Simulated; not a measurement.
Consider In$_{2}$O$_{3}$.

The calculation's input:

```
crystal:
  lattice:
    - [-5.0585, 5.0585, 5.0585]
    - [5.0585, -5.0585, 5.0585]
    - [5.0585, 5.0585, -5.0585]
  atoms:
    - { symbol: In, position: [0.5, 0.5, 0.5] }
    - { symbol: In, position: [0.5, 0.0, 0.0] }
    - { symbol: In, position: [0.0, 0.5, 0.0] }
    - { symbol: In, position: [0.0, 0.0, 0.5] }
    - { symbol: In, position: [0.25, 0.7163, 0.4663] }
    - { symbol: In, position: [0.75, 0.7837, 0.0337] }
    - { symbol: In, position: [0.4663, 0.25, 0.7163] }
    - { symbol: In, position: [0.0337, 0.75, 0.7837] }
    - { symbol: In, position: [0.7163, 0.4663, 0.25] }
    - { symbol: In, position: [0.7837, 0.0337, 0.75] }
    - { symbol: In, position: [0.75, 0.2837, 0.5337] }
    - { symbol: In, position: [0.25, 0.2163, 0.9663] }
    - { symbol: In, position: [0.5337, 0.75, 0.2837] }
    - { symbol: In, position: [0.9663, 0.25, 0.2163] }
    - { symbol: In, position: [0.2837, 0.5337, 0.75] }
    - { symbol: In, position: [0.2163, 0.9663, 0.25] }
    - { symbol: O, position: [0.5354, 0.7708, 0.547] }
    - { symbol: O, position: [0.7238, 0.9884, 0.953] }
    - { symbol: O, position: [0.9646, 0.5116, 0.2354] }
    - { symbol: O, position: [0.7762, 0.7292, 0.2646] }
    - { symbol: O, position: [0.547, 0.5354, 0.7708] }
    - { symbol: O, position: [0.953, 0.7238, 0.9884] }
    - { symbol: O, position: [0.2354, 0.9646, 0.5116] }
    - { symbol: O, position: [0.2646, 0.7762, 0.7292] }
    - { symbol: O, position: [0.7708, 0.547, 0.5354] }
    - { symbol: O, position: [0.9884, 0.953, 0.7238] }
    - { symbol: O, position: [0.5116, 0.2354, 0.9646] }
    - { symbol: O, position: [0.7292, 0.2646, 0.7762] }
    - { symbol: O, position: [0.4646, 0.2292, 0.453] }
    - { symbol: O, position: [0.2762, 0.0116, 0.047] }
    - { symbol: O, position: [0.0354, 0.4884, 0.7646] }
    - { symbol: O, position: [0.2238, 0.2708, 0.7354] }
    - { symbol: O, position: [0.453, 0.4646, 0.2292] }
    - { symbol: O, position: [0.047, 0.2762, 0.0116] }
    - { symbol: O, position: [0.7646, 0.0354, 0.4884] }
    - { symbol: O, position: [0.7354, 0.2238, 0.2708] }
    - { symbol: O, position: [0.2292, 0.453, 0.4646] }
    - { symbol: O, position: [0.0116, 0.047, 0.2762] }
    - { symbol: O, position: [0.4884, 0.7646, 0.0354] }
    - { symbol: O, position: [0.2708, 0.7354, 0.2238] }
scf:
  occupations: { method: fixed }
output:
  forces: false
  stress: false
  eigenvalues: true
  eigenstates:
    kpoints:
      - [0, 0, 0]
      - [0.5, -0.5, 0.5]
      - [0, 0, 0.5]
      - [0.25, 0.25, 0.25]
      - [0.05, 0.05, -0.05]
      - [0, 0, 0.05]
    e_range: [-4.5, 4]
  write_density: true
  write_potential: true
  elf: true
  volumetric_format: npy
kpoints:
  mp_grid: { grid: [2, 2, 2] }
hamiltonian:
  xc: pbe0
```

Launched as:

```sh
dft run input.yaml --threads 8 --pin off --max-ram 49152MiB --backend cpu --events-out ev --progress --plain --runs-dir out
```

Space group Ia-3.

Level of theory: DFT PBE0, scalar-relativistic, plane waves, PAW.

Predict the valence pseudo-density and electron localisation function between the atoms.

In–O (2.13 Å): ρ at the midpoint is about 0.54 e/Å³; the ELF peaks at about 0.85 in the valence shell of O, 0.6 Å from its nucleus, and is about 0.15 at the midpoint (no shared electron pair shows on this line).
In–O (2.19 Å): the density is about 0.48 e/Å³ at the midpoint; the ELF peaks at about 0.85 in the valence shell of O, 0.6 Å from its nucleus, and is about 0.15 at the midpoint (no shared electron pair shows on this line).
In–O (2.25 Å): ρ is about 0.43 e/Å³ halfway; the ELF peaks at about 0.85 in the valence shell of O, 0.6 Å from its nucleus, and is about 0.15 at the midpoint: no shared electron pair shows on this line.

Metal or insulator at this level of theory?

It is gapped, with a Kohn–Sham gap of 3.4 eV on the k-point mesh (the band edges may lie off the mesh, which would make the gap smaller).

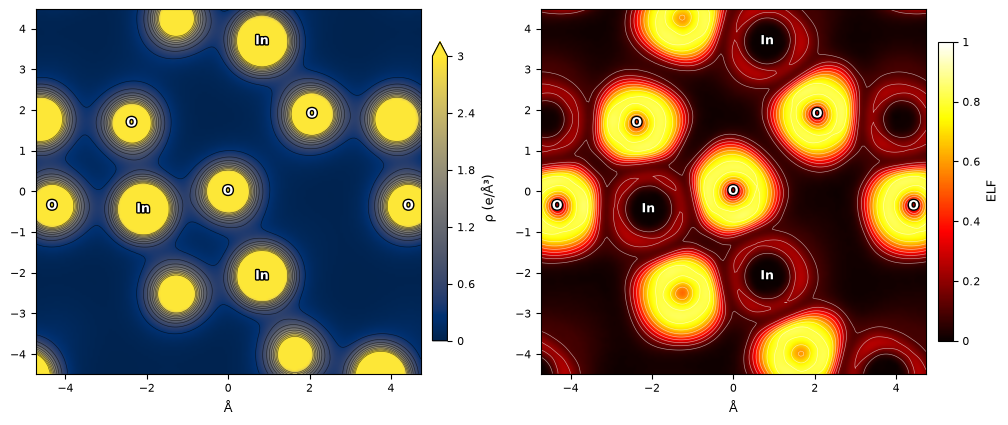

Computed valence pseudo-density and electron localisation function on the (010) plane of the calculation cell, in this order. Atoms just off the plane (In, 0.3 Å away and O, 0.3 Å away) can leave unmarked features too.

The density is the valence pseudo-density of a PAW calculation; it isn't the true density close to the nuclei.

Timing: the PBE0 single point behind this (40 atoms in its input) needed 6.6 min of wall time on 8 threads of Intel Xeon Platinum 8259CL (Skylake/Cascade Lake), with a peak memory of 5.8 GiB. The host was shared with other jobs. The program was a development build.
